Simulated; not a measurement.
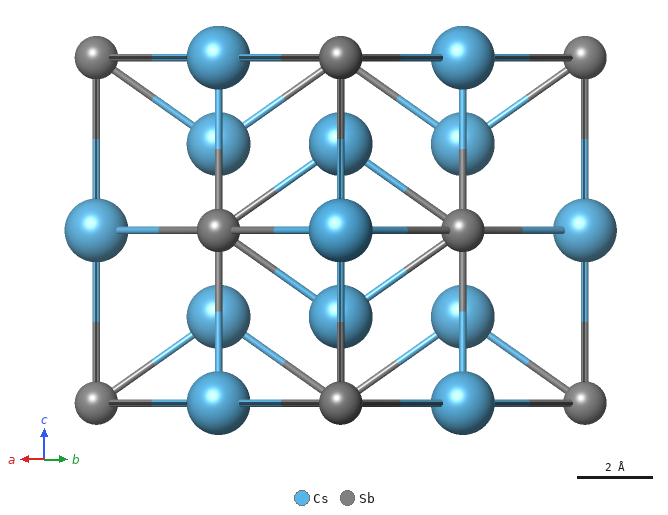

Ball-and-stick model, viewed along [110]. The parallelepiped is the conventional unit cell.

The lattice constants are a = 9.25 Å, b = 9.25 Å, c = 9.25 Å, α = 90.00°, β = 90.00°, γ = 90.00°.

Bonding distances used: Cs–Sb up to 4.98 Å (cut-off distances).

The composition is Cs3Sb.

**Identify the Bravais lattice.**

Face-centred cubic.

**What is the topology of the bonding, in broad terms?**

The bonds build a three-dimensional framework.

The initial geometry was a structure listed in the Materials Project. Earlier steps of the study may have refined or changed the cell and positions. It went into a calculation with the program.

Run time: the PBEsol single point behind this (16 atoms in its input) took 5.2 s (wall time) on 4 threads (processor not recorded). The program was a development build.
